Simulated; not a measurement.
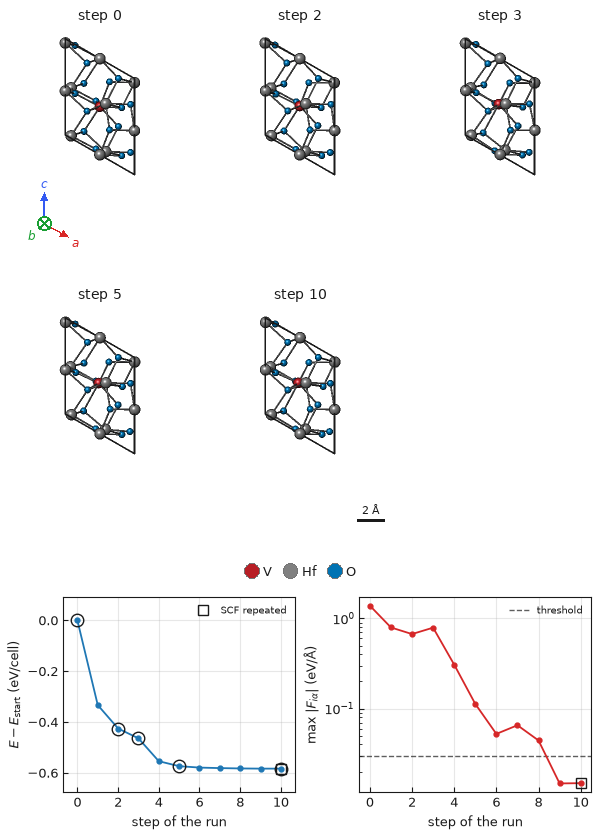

Frames of a relaxation of a defect cell of composition Hf₇VO₁₆, marked on the history of the run. A ball-and-stick model of the cell of the calculation (origin shifted), seen along the b axis.

Computed with DFT PBE, scalar-relativistic, plane waves, PAW. (plane-wave cutoff 420 eV; k-point mesh 2 × 2 × 2; occupations gaussian; smearing width 0.02 eV; mesh shifted by (0.5, 0.5, 0.5); collinear spin; atoms relaxed in a fixed cell; force threshold 0.03 eV/Å; at most 40 steps)

Describe the path.

Over 9 accepted moves (10 points after the start) the energy falls by 0.583 eV per cell of the calculation. The largest force component goes from 1.4 to 0.015 eV/Å. 1 step only repeated the SCF at the same geometry. The largest move is that of the V atom, 0.26 Å along [−3 1 3]. Largest moves by element: V 0.26 Å, O 0.18 Å, Hf 0.10 Å. The cell stays as it was. Some distances before and after: O–V 2.267 → 2.613 Å, O–V 2.052 → 1.773 Å, O–V 2.150 → 1.907 Å, Hf–O 2.071 → 2.295 Å. Among the angles between lasting bonds that change: V–O–Hf 109.8° → 119.5°, V–O–Hf 101.5° → 94.1°, Hf–O–Hf 104.5° → 110.0°. From step 0 to 2: an O atom moves most (0.11 Å), energy −0.425 eV per cell of the calculation. From step 2 to 3: the V atom moves most (0.20 Å), energy −38.7 meV per cell of the calculation. From step 3 to 5: O atoms move most (0.11 Å), energy −0.110 eV per cell of the calculation. From step 5 to 10: an O atom moves most (0.08 Å), energy −9.6 meV per cell of the calculation.

```json
{"step": "0", "E − E(0), meV/atom": "0.00", "largest force component, eV/Å": "1.3877", "note": ""}
{"step": "1", "E − E(0), meV/atom": "-13.87", "largest force component, eV/Å": "0.7949", "note": ""}
{"step": "2", "E − E(0), meV/atom": "-17.71", "largest force component, eV/Å": "0.6713", "note": ""}
{"step": "3", "E − E(0), meV/atom": "-19.33", "largest force component, eV/Å": "0.7905", "note": ""}
{"step": "4", "E − E(0), meV/atom": "-23.08", "largest force component, eV/Å": "0.3073", "note": ""}
{"step": "5", "E − E(0), meV/atom": "-23.89", "largest force component, eV/Å": "0.1127", "note": ""}
{"step": "6", "E − E(0), meV/atom": "-24.12", "largest force component, eV/Å": "0.0524", "note": ""}
{"step": "7", "E − E(0), meV/atom": "-24.21", "largest force component, eV/Å": "0.0653", "note": ""}
{"step": "8", "E − E(0), meV/atom": "-24.26", "largest force component, eV/Å": "0.0443", "note": ""}
{"step": "9", "E − E(0), meV/atom": "-24.29", "largest force component, eV/Å": "0.0148", "note": ""}
{"step": "10", "E − E(0), meV/atom": "-24.29", "largest force component, eV/Å": "0.0149", "note": "same geometry, SCF repeated"}
```

Limits of the set-up: the periodic images lie only 6.8 Å apart, so the values are limited by the cell's size.

Run time: the PBE relaxation behind this (24 atoms in its input) needed 3.3 min of wall time on 8 threads of Arm Neoverse V1, with a peak memory of 2.1 GiB. Launch command: `dft run input.yaml --threads 8 --pin off --max-ram 16384MiB --backend cpu --events-out ev --progress --plain --runs-dir out`. The host was shared with other jobs. The program was a development build.
